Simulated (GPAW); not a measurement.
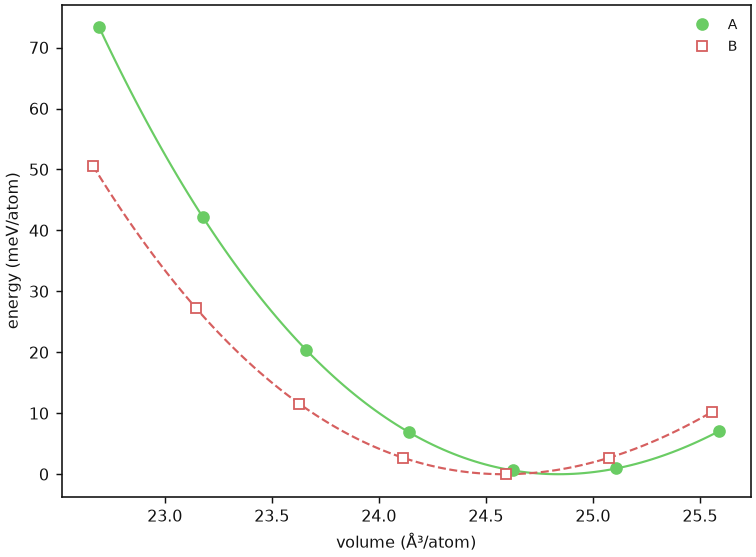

The figure compares two calculations of the energy against volume, each curve from its own zero. The first is for Te₂Pd, space group P-3m1 (No. 164).

The cell holds 3 atoms.

How it was computed, with GPAW 26.7.0: PAW DFT in plane waves, on a grid or in atomic orbitals, no spin polarisation; energies at scaled volumes of the given cell, shape and fractions fixed, counted from the fit's minimum, third-order Birch-Murnaghan fit. Level: PBEsol.

- k mesh: 8×8×5
- occupations: Fermi–Dirac
- smearing width: 0.05 eV
- potentials: PAW data sets made by gpaw setup for the functional
- wave cutoff: 600 eV
- program settings: basis pw

In the second, Pd is replaced by Pt on all its sites, which gives Te₂Pt in the same structure.

Which of A and B is the second calculation, and what did the change do?

Answer. A. The equilibrium volume rises from 24.59 to 24.84 Å³/atom (+1.0 %) and the bulk modulus rises from 92.1 to 106.1 GPa (+15 %).

For Te₂Pd, limits of the calculation: the atomic fractions, and in a volume scan the shape, are frozen while scaling, which makes layered, chain and framework solids too stiff.

For Te₂Pt, limits of the calculation: spin-orbit coupling left out, heavy elements; the atomic fractions, and in a volume scan the shape, are frozen while scaling, which makes layered, chain and framework solids too stiff.

V0 and the bulk modulus come from third-order Birch–Murnaghan fits.

Cost: of two timed runs behind this (PBEsol equation of state; inputs of 3 atoms), the shorter needed 97 s of wall time and the longer 1.8 min, on 4 MPI ranks of Arm Neoverse V1. The hosts were shared with other jobs, which can slow a run.
